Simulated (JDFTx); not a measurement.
## Geometry relaxation of ZrB2 (part 2 of 2)

Continued. System: ZrB2 (3 atoms in the cell). Method: Kohn-Sham DFT of a periodic cell, PBE with D3, PseudoDojo-SR-PBE-0.5-standard, no spin polarisation (JDFTx 1.7.0 (patched build)); cutoff 1034.03 eV, 10×10×8 k-mesh, fermi-dirac of 0.05 eV. The structure derives from an entry of the Crystallography Open Database.

Geometry of the input (Å; fractional positions):
```
3.1700  0.0000  0.0000
-1.5850  2.7453  0.0000
0.0000  0.0000  3.5330
Zr 0.0000  0.0000  0.0000
B  0.6667  0.3333  0.5000
B  0.3333  0.6667  0.5000
```

Log, continued
```
-------- Electronic minimization -----------
Will mix electronic density at each iteration.
	FillingsUpdate:  mu: +0.581694377  nElectrons: 18.000000
	FillingsUpdate:  mu: +0.590735218  nElectrons: 18.000000
SCF: Cycle:  0   F: -53.204898869977058   dF: -1.391e-04   |Residual|: 2.172e-03   |deigs|: 9.965e-05
	FillingsUpdate:  mu: +0.590543880  nElectrons: 18.000000
SCF: Cycle:  1   F: -53.204911005695571   dF: -1.214e-05   |Residual|: 5.472e-04   |deigs|: 4.549e-04
	FillingsUpdate:  mu: +0.590507654  nElectrons: 18.000000
SCF: Cycle:  2   F: -53.204911508110193   dF: -5.024e-07   |Residual|: 1.664e-04   |deigs|: 9.744e-05
	FillingsUpdate:  mu: +0.590519846  nElectrons: 18.000000
SCF: Cycle:  3   F: -53.204911551537265   dF: -4.343e-08   |Residual|: 4.832e-05   |deigs|: 2.360e-05
	FillingsUpdate:  mu: +0.590520033  nElectrons: 18.000000
SCF: Cycle:  4   F: -53.204911564061547   dF: -1.252e-08   |Residual|: 1.210e-05   |deigs|: 1.002e-05
	FillingsUpdate:  mu: +0.590520951  nElectrons: 18.000000
SCF: Cycle:  5   F: -53.204911567882242   dF: -3.821e-09   |Residual|: 5.026e-06   |deigs|: 8.116e-06
	FillingsUpdate:  mu: +0.590521575  nElectrons: 18.000000
SCF: Cycle:  6   F: -53.204911569194024   dF: -1.312e-09   |Residual|: 1.707e-06   |deigs|: 9.380e-06
	FillingsUpdate:  mu: +0.590521663  nElectrons: 18.000000
SCF: Cycle:  7   F: -53.204911569627384   dF: -4.334e-10   |Residual|: 7.556e-07   |deigs|: 1.284e-05
	FillingsUpdate:  mu: +0.590521778  nElectrons: 18.000000
SCF: Cycle:  8   F: -53.204911569792628   dF: -1.652e-10   |Residual|: 2.707e-07   |deigs|: 1.015e-05
SCF: Converged (|Delta E|<1.000000e-09 for 2 iters).

Setting wave functions to eigenvectors of Hamiltonian

Computing DFT-D3 correction:
# coordination-number Zr 18.506
# coordination-number B 8.193 8.193
# diagonal-C6 Zr 458.69
# diagonal-C6 B 28.03 28.03
EvdW_6 =   -0.012751
EvdW_8 =   -0.018308
# Lattice vectors:
R =
[      5.95214     -2.97607            0  ]
[            0      5.15471            0  ]
[            0            0      6.64711  ]
unit cell volume = 203.944

# Strain tensor in Cartesian coordinates:
[  -0.00639177            0            0  ]
[            0  -0.00639177            0  ]
[            0            0  -0.00438693  ]

# Stress tensor in Cartesian coordinates [Eh/a0^3]:
[  5.17683e-06            0            0  ]
[            0  5.17683e-06            0  ]
[            0            0 -8.94888e-06  ]

# Ionic positions in lattice coordinates:
ion Zr   0.000000000000000   0.000000000000000  -0.000000000000000 1
ion B   0.666666666666667   0.333333333333333   0.500000000000000 1
ion B   0.333333333333333   0.666666666666667   0.500000000000000 1

# Forces in Cartesian coordinates:
force Zr   0.000000000000000   0.000000000000000  -0.000000000000000 1
force B   0.000000000000000   0.000000000000000   0.000000000000000 1
force B  -0.000000000000000  -0.000000000000000   0.000000000000000 1

# Energy components:
   Eewald =      -48.5726881321596622
       EH =        6.1135611608376657
     Eloc =      -25.6051547659824514
      Enl =        5.3835849608726871
     EvdW =       -0.0310596089056949
      Exc =      -12.5882783011716501
 Exc_core =        3.4402916963350050
       KE =       18.6549324734487740
-------------------------------------
     Etot =      -53.2048105167253098
       TS =        0.0001010530673180
-------------------------------------
        F =      -53.2049115697926283

LatticeMinimize: Iter:   2  F: -53.204911569792628  |grad|_K:  3.983e-04  alpha:  1.000e+00  linmin: -2.332e-01

#--- Lowdin population analysis ---
# oxidation-state Zr +0.722
# oxidation-state B -0.346 -0.346

Computing DFT-D3 correction:
# coordination-number Zr 18.504
# coordination-number B 8.193 8.193
# diagonal-C6 Zr 458.69
# diagonal-C6 B 28.03 28.03
EvdW_6 =   -0.012751
EvdW_8 =   -0.018310

-------- Electronic minimization -----------
Will mix electronic density at each iteration.
	FillingsUpdate:  mu: +0.590521778  nElectrons: 18.000000
	FillingsUpdate:  mu: +0.590546997  nElectrons: 18.000000
SCF: Cycle:  0   F: -53.204912355285217   dF: -2.668e-07   |Residual|: 7.583e-05   |deigs|: 7.275e-06
	FillingsUpdate:  mu: +0.590551138  nElectrons: 18.000000
SCF: Cycle:  1   F: -53.204912378339039   dF: -2.305e-08   |Residual|: 3.882e-05   |deigs|: 1.010e-05
	FillingsUpdate:  mu: +0.590553125  nElectrons: 18.000000
SCF: Cycle:  2   F: -53.204912381947381   dF: -3.608e-09   |Residual|: 1.179e-05   |deigs|: 6.448e-06
	FillingsUpdate:  mu: +0.590553283  nElectrons: 18.000000
SCF: Cycle:  3   F: -53.204912382680774   dF: -7.334e-10   |Residual|: 4.118e-06   |deigs|: 5.469e-06
	FillingsUpdate:  mu: +0.590553325  nElectrons: 18.000000
SCF: Cycle:  4   F: -53.204912382910727   dF: -2.300e-10   |Residual|: 1.394e-06   |deigs|: 1.784e-05
SCF: Converged (|Delta E|<1.000000e-09 for 2 iters).

Setting wave functions to eigenvectors of Hamiltonian

Computing DFT-D3 correction:
# coordination-number Zr 18.504
# coordination-number B 8.193 8.193
# diagonal-C6 Zr 458.69
# diagonal-C6 B 28.03 28.03
EvdW_6 =   -0.012751
EvdW_8 =   -0.018310
# Lattice vectors:
R =
[      5.95095     -2.97548            0  ]
[            0      5.15368            0  ]
[            0            0      6.64945  ]
unit cell volume = 203.934

# Strain tensor in Cartesian coordinates:
[  -0.00659033            0            0  ]
[            0  -0.00659033            0  ]
[            0            0  -0.00403634  ]

# Stress tensor in Cartesian coordinates [Eh/a0^3]:
[  2.33561e-06            0            0  ]
[            0  2.33561e-06            0  ]
[            0            0 -5.16921e-06  ]

# Ionic positions in lattice coordinates:
ion Zr   0.000000000000000   0.000000000000000  -0.000000000000000 1
ion B   0.666666666666667   0.333333333333333   0.500000000000000 1
ion B   0.333333333333333   0.666666666666667   0.500000000000000 1

# Forces in Cartesian coordinates:
force Zr   0.000000000000000   0.000000000000000  -0.000000000000000 1
force B   0.000000000000000   0.000000000000000  -0.000000000000000 1
force B  -0.000000000000000  -0.000000000000000   0.000000000000000 1

# Energy components:
   Eewald =      -48.5732524835197239
       EH =        6.1133737343161378
     Eloc =      -25.6046488617532653
      Enl =        5.3835410606275227
     EvdW =       -0.0310617720483771
      Exc =      -12.5883855490745145
 Exc_core =        3.4402916966027157
       KE =       18.6553305011415596
-------------------------------------
     Etot =      -53.2048116737079368
       TS =        0.0001007092027938
-------------------------------------
        F =      -53.2049123829107273

LatticeMinimize: Iter:   3  F: -53.204912382910727  |grad|_K:  2.113e-04  alpha:  1.000e+00  linmin: -9.942e-01

#--- Lowdin population analysis ---
# oxidation-state Zr +0.722
# oxidation-state B -0.346 -0.346

Computing DFT-D3 correction:
# coordination-number Zr 18.499
# coordination-number B 8.193 8.193
# diagonal-C6 Zr 458.69
# diagonal-C6 B 28.03 28.03
EvdW_6 =   -0.012750
EvdW_8 =   -0.018310

-------- Electronic minimization -----------
Will mix electronic density at each iteration.
	FillingsUpdate:  mu: +0.590553325  nElectrons: 18.000000
	FillingsUpdate:  mu: +0.590517325  nElectrons: 18.000000
SCF: Cycle:  0   F: -53.204912669804493   dF: -3.025e-07   |Residual|: 8.881e-05   |deigs|: 1.497e-05
	FillingsUpdate:  mu: +0.590523033  nElectrons: 18.000000
SCF: Cycle:  1   F: -53.204912699498884   dF: -2.969e-08   |Residual|: 4.297e-05   |deigs|: 1.486e-05
	FillingsUpdate:  mu: +0.590525429  nElectrons: 18.000000
SCF: Cycle:  2   F: -53.204912703722293   dF: -4.223e-09   |Residual|: 1.493e-05   |deigs|: 8.919e-06
	FillingsUpdate:  mu: +0.590525673  nElectrons: 18.000000
SCF: Cycle:  3   F: -53.204912704581268   dF: -8.590e-10   |Residual|: 4.302e-06   |deigs|: 7.590e-06
	FillingsUpdate:  mu: +0.590525650  nElectrons: 18.000000
SCF: Cycle:  4   F: -53.204912704830392   dF: -2.491e-10   |Residual|: 1.735e-06   |deigs|: 2.481e-05
SCF: Converged (|Delta E|<1.000000e-09 for 2 iters).

Setting wave functions to eigenvectors of Hamiltonian

Computing DFT-D3 correction:
# coordination-number Zr 18.499
# coordination-number B 8.193 8.193
# diagonal-C6 Zr 458.69
# diagonal-C6 B 28.03 28.03
EvdW_6 =   -0.012750
EvdW_8 =   -0.018310
# Lattice vectors:
R =
[      5.94988     -2.97494            0  ]
[            0      5.15275            0  ]
[            0            0      6.65219  ]
unit cell volume = 203.944

# Strain tensor in Cartesian coordinates:
[  -0.00676972            0            0  ]
[            0  -0.00676972            0  ]
[            0            0  -0.00362671  ]

# Stress tensor in Cartesian coordinates [Eh/a0^3]:
[  1.73108e-07            0            0  ]
[            0  1.73108e-07            0  ]
[            0            0 -3.05839e-07  ]

# Ionic positions in lattice coordinates:
ion Zr  -0.000000000000000  -0.000000000000000   0.000000000000000 1
ion B   0.666666666666667   0.333333333333333   0.500000000000000 1
ion B   0.333333333333333   0.666666666666667   0.500000000000000 1

# Forces in Cartesian coordinates:
force Zr  -0.000000000000000   0.000000000000000  -0.000000000000000 1
force B   0.000000000000000   0.000000000000000  -0.000000000000000 1
force B  -0.000000000000000  -0.000000000000000   0.000000000000000 1

# Energy components:
   Eewald =      -48.5722179322511138
       EH =        6.1136473963474041
     Eloc =      -25.6059620458986750
      Enl =        5.3834918886714984
     EvdW =       -0.0310604894323112
      Exc =      -12.5883764353566594
 Exc_core =        3.4402916965919195
       KE =       18.6553735861210441
-------------------------------------
     Etot =      -53.2048123352068956
       TS =        0.0001003696234969
-------------------------------------
        F =      -53.2049127048303916

LatticeMinimize: Iter:   4  F: -53.204912704830392  |grad|_K:  1.350e-05  alpha:  1.000e+00  linmin: -9.929e-01
LatticeMinimize: Converged (|Delta F|<1.000000e-06 for 2 iters).

#--- Lowdin population analysis ---
# oxidation-state Zr +0.722
# oxidation-state B -0.346 -0.346

Dumping 'run.eigStats' ...
	eMin: -1.192249 at state 0 ( [ +0.000000 +0.000000 +0.000000 ] spin 0 )
	HOMO: +0.589341 at state 51 ( [ +0.200000 +0.200000 +0.125000 ] spin 0 )
	mu  : +0.590526
	LUMO: +0.595821 at state 2 ( [ +0.000000 +0.000000 +0.250000 ] spin 0 )
	eMax: +1.004670 at state 65 ( [ +0.300000 +0.300000 +0.000000 ] spin 0 )
	HOMO-LUMO gap: +0.006480
	Optical gap  : +0.012324 at state 32 ( [ +0.100000 +0.100000 +0.250000 ] spin 0 )
Done!
```

Trajectory as extended XYZ (Å, eV, eV/Å), 5 frames, from step=0 to step=4
```
3
Lattice="3.1700 0.0000 0.0000 -1.5850 2.7453 0.0000 0.0000 0.0000 3.5330" Properties=species:S:1:pos:R:3:forces:R:3 step=0 energy=-1447.77206
Zr    0.0000    0.0000    0.0000    0.0000   0.0000   0.0000
B     1.5850    0.9151    1.7665    0.0000   0.0000   0.0000
B     0.0000    1.8302    1.7665    0.0000   0.0000   0.0000
3
Lattice="3.1670 0.0000 0.0000 -1.5835 2.7427 0.0000 0.0000 0.0000 3.5306" Properties=species:S:1:pos:R:3:forces:R:3 step=1 energy=-1447.77406
Zr    0.0000    0.0000    0.0000    0.0000   0.0000   0.0000
B     1.5835    0.9142    1.7653    0.0000   0.0000   0.0000
B     0.0000    1.8285    1.7653    0.0000   0.0000   0.0000
3
Lattice="3.1497 0.0000 0.0000 -1.5749 2.7278 0.0000 0.0000 0.0000 3.5175" Properties=species:S:1:pos:R:3:forces:R:3 step=2 energy=-1447.77940
Zr    0.0000    0.0000    0.0000    0.0000   0.0000   0.0000
B     1.5749    0.9093    1.7587    0.0000   0.0000   0.0000
B     0.0000    1.8185    1.7587    0.0000   0.0000   0.0000
3
Lattice="3.1491 0.0000 0.0000 -1.5746 2.7272 0.0000 0.0000 0.0000 3.5187" Properties=species:S:1:pos:R:3:forces:R:3 step=3 energy=-1447.77942
Zr    0.0000    0.0000    0.0000    0.0000   0.0000   0.0000
B     1.5746    0.9091    1.7594    0.0000   0.0000   0.0000
B     0.0000    1.8181    1.7594    0.0000   0.0000   0.0000
3
Lattice="3.1485 0.0000 0.0000 -1.5743 2.7267 0.0000 0.0000 0.0000 3.5202" Properties=species:S:1:pos:R:3:forces:R:3 step=4 energy=-1447.77943
Zr    0.0000    0.0000    0.0000    0.0000   0.0000   0.0000
B     1.5743    0.9089    1.7601    0.0000   0.0000   0.0000
B     0.0000    1.8178    1.7601    0.0000   0.0000   0.0000
```

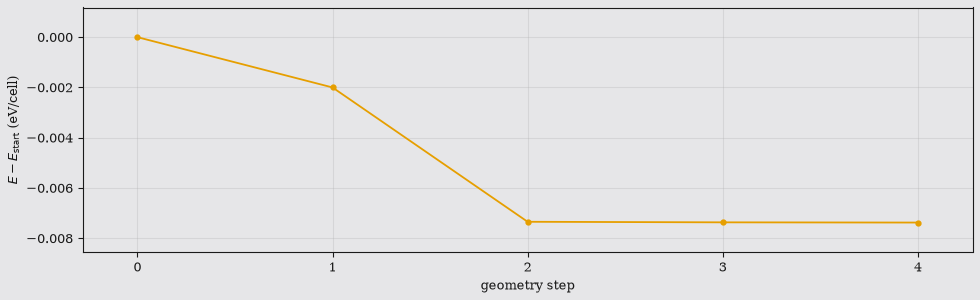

Progress of the relaxation, step by step (steps are counted from 0).

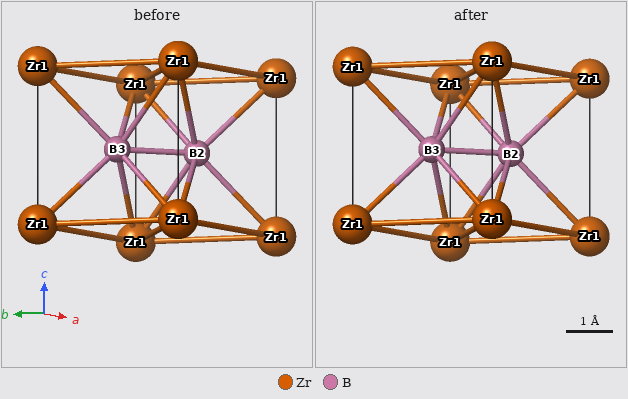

Before (left) and after (right) the relaxation, at one scale (ball-and-stick view of the cell of the calculation, seen at an oblique angle). No atom moves by more than 0.005 Å relative to the cell. Cell: a = b 3.170 → 3.149 Å (−0.7 %), c 3.533 → 3.520 Å (−0.4 %). Volume −1.7 %. Among the contacts that change: Zr1–Zr1 3.170 → 3.149 Å, Zr1–B2 2.544 → 2.530 Å, B2–B3 1.830 → 1.818 Å. The space group stays P6/mmm (No. 191). Over 4 geometry steps the energy falls by 7.4 meV per cell of the calculation. All forces vanish by symmetry, so only the cell relaxes. (Atoms are counted from 1 in the order of the input.)

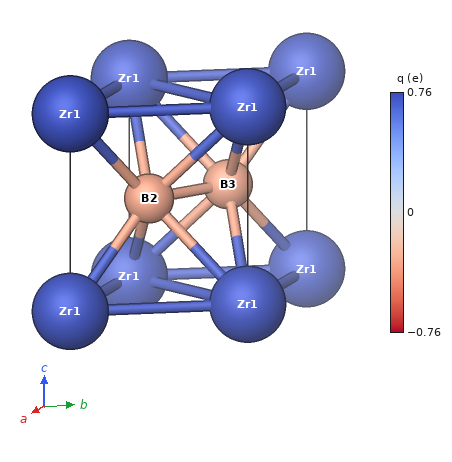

Löwdin charges, as the colour of each atom (ball-and-stick view of the cell of the calculation, seen slightly off an axis; atoms are numbered from 1 in the order of the input). By element: Zr +0.72 and B −0.35 e.

Command: `jdftx -c 1 -i ZrB2.in -o ZrB2.out`.
